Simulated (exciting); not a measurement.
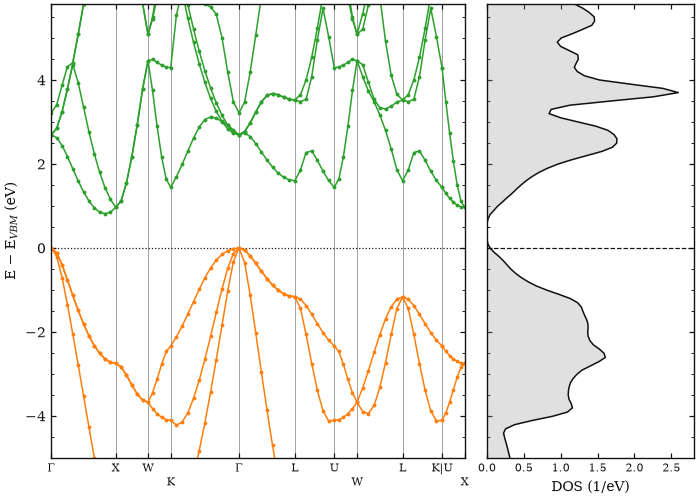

What does this figure show?

Band structure and density of states of diamond-type Si, space group Fd-3m (No. 227), 2 atoms in the primitive cell (cubic a = 5.444 Å). Level of theory: BLYP, all-electron LAPW+lo, shipped species files, valence relativity iora*, no spin polarisation, no spin-orbit coupling, 8×8×8 k mesh; code exciting sodium. Energies are counted from the top of the valence band.

The bands leave a gap. The gap along this path is 0.82 eV and indirect, from the valence-band top at Γ to the conduction-band bottom between Γ and X; the smallest direct gap is 2.70 eV, at Γ. Three bands meet at the valence-band top at Γ: it is triply degenerate (spin aside). The top valence band spans 3.7 eV and the lowest conduction band 3.6 eV. The direct gaps are 3.72 eV at X, 2.76 eV at L and 2.70 eV at Γ.

LDA, GGA and most meta-GGA functionals understate gaps.

Time and hardware: the BLYP band structure behind this (2 atoms in its input) took 63 s of wall time on one thread of Arm Neoverse V1. Command: `OMP_NUM_THREADS=1 exciting_smp`. The host was shared with other jobs, which can slow a run.
